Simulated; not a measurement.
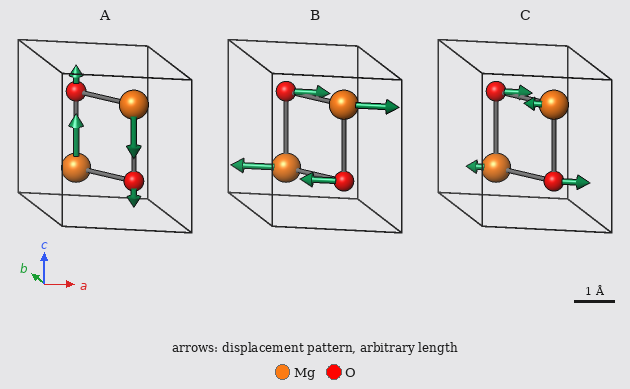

Three optical modes of solid MgO relaxed at 22 GPa at the zone centre, in no order (one member of each degenerate set). The green arrows give the relative displacements of the atoms. The picture is a ball-and-stick view of the cell of the calculation, seen slightly off an axis.

All numbers below come from DFT PBE, scalar-relativistic, plane waves, PAW. Settings: plane-wave cutoff 420 eV; k-point mesh 12 × 12 × 6; occupations fixed; target pressure 22 GPa; no spin polarisation.

Frequencies are those without the non-analytic (LO–TO) term.

**Rank the modes by frequency, softest first.**

B (301 cm⁻¹), A (447 cm⁻¹), C (598 cm⁻¹). B, E₂g: All motion is along a; atoms of one kind move against one another, with no net shift of any sublattice; it mainly bends the Mg–O bonds; the kinetic energy is shared as Mg 69 %, O 31 %. A, B₁g: All motion is along c; atoms of one kind move against one another, with no net shift of any sublattice; it mainly bends the Mg–O bonds; the kinetic energy is shared as Mg 89 %, O 11 %. C, E₁u: The O sublattice moves against the Mg sublattice, along a; it stretches the shortest Mg–O bonds (1.94 Å); the kinetic energy is shared as O 60 %, Mg 40 %.

Time and hardware: the PBE phonon run behind this took 2.2 min of wall time on one thread of Intel Xeon Platinum 8488C (Sapphire Rapids), with a peak memory of 1.2 GiB. Command: `dft run input.yaml --threads 1 --pin off --max-ram 3072MiB --backend cpu --events-out ev --progress --plain --runs-dir out`. The host was shared, and the program was a development build.
